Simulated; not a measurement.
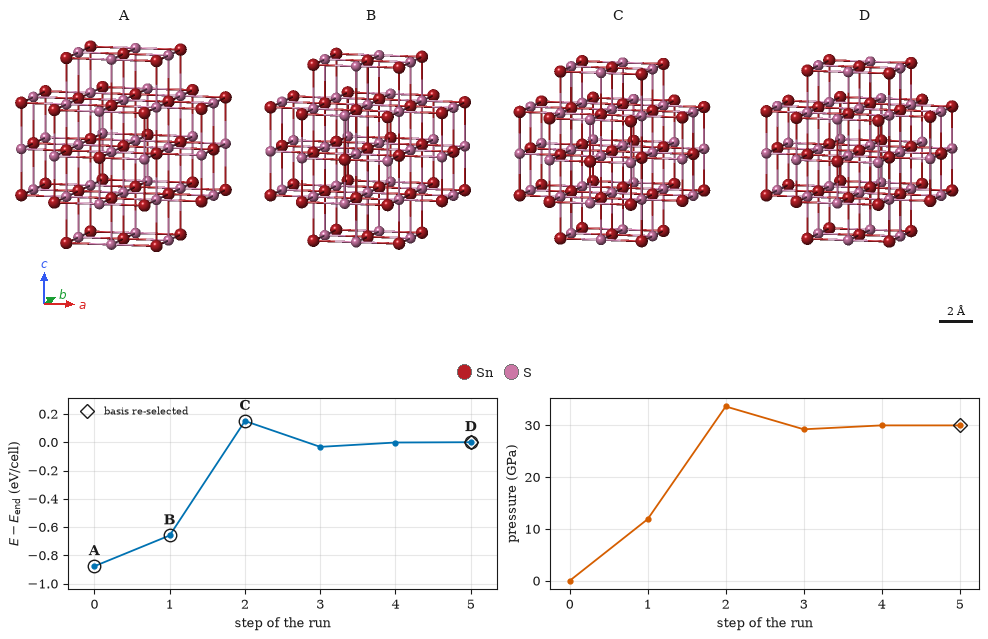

Frames of a relaxation of crystalline SnS (set up in Fm-3m), marked on the history of the run. A ball-and-stick model of the conventional cell (4 times the calculation's cell), seen slightly off an axis. Lengths and directions refer to the drawn axes.

Case: relaxed at 30 GPa.

The calculation used an electronic-structure code, DFT PBE+D3(BJ), scalar-relativistic, plane waves, PAW. Set-up: plane-wave cutoff 420 eV; k-point mesh 8 × 8 × 8; occupations fixed; target pressure 30 GPa; no spin polarisation; cell and atoms relaxed; force threshold 0.001 eV/Å; at most 60 steps.

**What happens along the run?**

The energy rises by 0.877 eV per cell of the calculation in 4 accepted moves (5 points after the start). With the target pressure of 30 GPa, the enthalpy E + pV changes by −1.359 eV per cell of the calculation. All forces vanish by symmetry, so only the cell relaxes. Pressure: 0.01 GPa at the start and 29.98 GPa at the end. The SCF was repeated once at an unchanged geometry on a basis and grid sized afresh for the cell, which shifted the energy by 2.2 meV per cell of the calculation at most. No atom moves by more than 0.005 Å relative to the cell. The drawn cell changes as follows: a = b = c 5.768 → 5.243 Å (−9.1 %); the volume changes by −24.9 %. Among the contacts that change: S–Sn 2.884 → 2.621 Å. The space group stays Fm-3m (No. 225). From step 0 to 1: volume −13.9 %, energy +0.218 eV per cell of the calculation. From step 1 to 2: volume −14.6 %, energy +0.809 eV per cell of the calculation. From step 2 to 5: volume +2.2 %, energy −0.150 eV per cell of the calculation.

Cost: the PBE+D3(BJ) cell relaxation behind this (2 atoms in its input) needed 3.1 s of wall time on one thread of AMD EPYC 9R45 (Zen 5), with a peak memory of 0.39 GiB. The command was `dft run input.yaml --threads 1 --pin off --max-ram 3072MiB --backend cpu --events-out ev --progress --plain --runs-dir out`. The host was shared, so the time is rough. The program was a development build.
